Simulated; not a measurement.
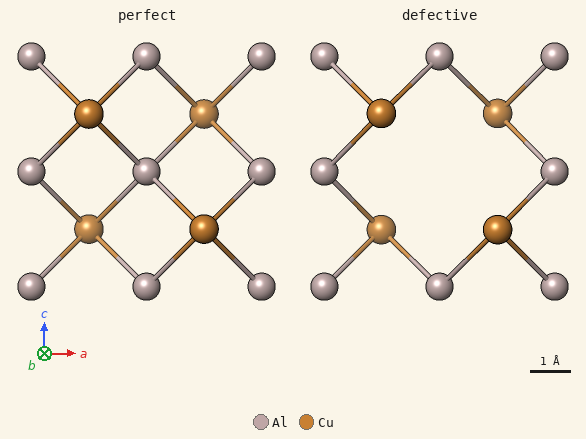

Left: perfect Al$_{2}$Cu. Right: the same region with one point defect, after relaxing the atoms in a supercell of 12 sites. A ball-and-stick model of the atoms within 4.6 Å of one point, in a slice 5.0 Å thick across the line of sight, seen along the b axis.

These are results of DFT PBE, scalar-relativistic, plane waves, PAW, not measurements. (plane-wave cutoff 420 eV; k-point mesh 5 × 5 × 5; occupations gaussian; smearing width 0.1 eV; no spin polarisation) The cell is small and the k-mesh coarse, so the numbers are rough. The axes drawn are those of the host's conventional cell.

**What kind of defect was made?**

An aluminium atom is taken out (a vacancy).

The charge state of the cell is 0.

**What does the relaxation do around it?**

Around the empty Al site the host had 4 Cu at 2.50 Å, 6 Al at 2.89 Å; after relaxation the nearest atoms are 4 Cu at 2.53 Å, 6 Al at 2.89 Å. At a tolerance of 0.02 Å the relaxed supercell has space group P-43m.

Wall times, where recorded: PBE single point (12 atoms), 3.6 s; PBE relaxation (11 atoms), 16 s. They ran on 4 threads of Arm Neoverse V2. The times give a sense of scale, and aren't a controlled comparison. The machines were shared, so the times are rough. The program was a development build.
